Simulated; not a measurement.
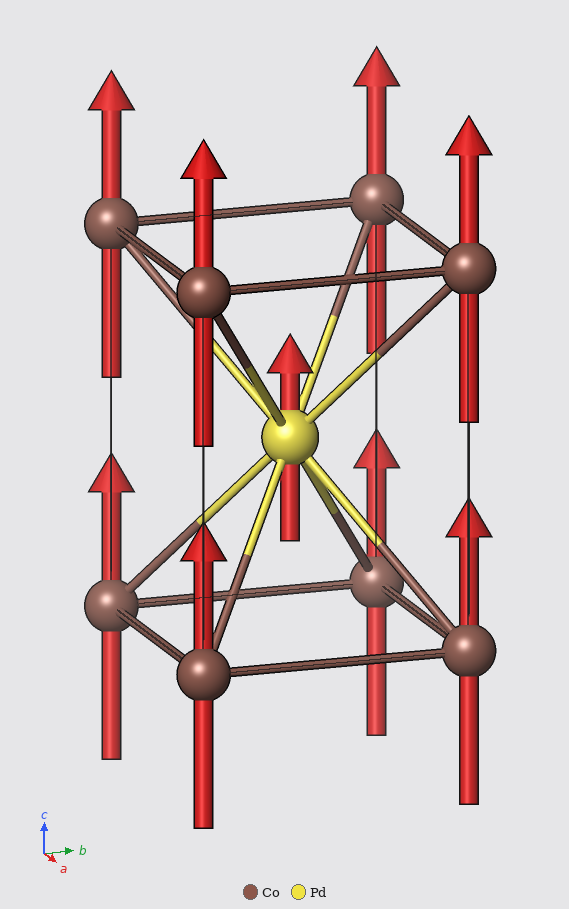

The crystal in a ball-and-stick representation, seen slightly off an axis. Thin lines show the simulation cell, with boundary atoms drawn in all their periodic places. Arrows are the site magnetic moments above 0.25 μB; longer means larger, and red and blue are up and down (without spin-orbit coupling the axis itself is arbitrary).

This is the state reached for CoPd. Level of theory and settings: DFT PBE, scalar-relativistic, plane waves, PAW, a cutoff energy of 420 eV, Brillouin-zone sampling on a 16×16×12 mesh, Gaussian smearing of 0.1 eV, collinear spins.

Characterise the magnetic order.

Ferromagnetic (within this cell). Site moments: 1 Co +2.0 μB and 1 Pd +0.4 μB. The net spin moment of the whole cell is 2.3 μB.

Starting structure: a structure as deposited in the Crystallography Open Database, with elements exchanged, so it need not be a known form of the compound. Atoms and cell were optimised with DFT PBE, scalar-relativistic, plane waves, PAW.

Time and hardware: the PBE cell relaxation behind this (2 atoms in its input) took 47 s of wall time on one thread (processor not recorded). The program was a development build.
